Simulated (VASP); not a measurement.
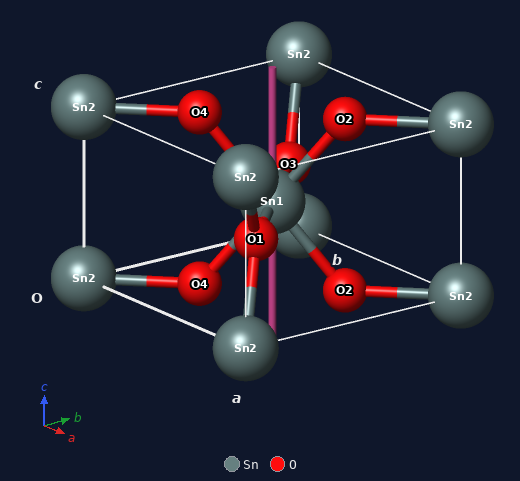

Crystal: SnO2, an entry of the Crystallography Open Database, as set up for an electronic-structure calculation. The coloured rod is the axis of a symmetry operation of the crystal. All values are computed from the atomic coordinates in the standard setting (tolerance 0.002 Å).

a = 4.738 Å, b = 4.738 Å, c = 3.187 Å, α = 90.00°, β = 90.00°, γ = 90.00°.

```
atom       x       y       z
 Sn1  0.5000  0.5000  0.5000
 Sn2  0.0000  0.0000  0.0000
  O1  0.8071  0.1929  0.5000
  O2  0.6929  0.6929  0.0000
  O3  0.1929  0.8071  0.5000
  O4  0.3071  0.3071  0.0000
```

Take the operation x, y, z → −x+1, −y+1, z.

What kind of operation is it, and where does it lie?

Answer. It is a 2-fold rotation, about the line along [0 0 1] through (1/2, 1/2, 1/2).

Onto which atom does it carry each atom (up to whole multiples of a, b and c)?

Answer. Sn1 → Sn1, Sn2 → Sn2, O1 → O3, O2 → O4, O3 → O1, O4 → O2.

The PBE single point behind this (6 atoms in its input) took 77 s of wall time on one MPI rank of Intel Xeon Platinum 8488C (Sapphire Rapids). Launch command: `mpirun -np 1 vasp_std > vasp.out`. The host was shared with other jobs.
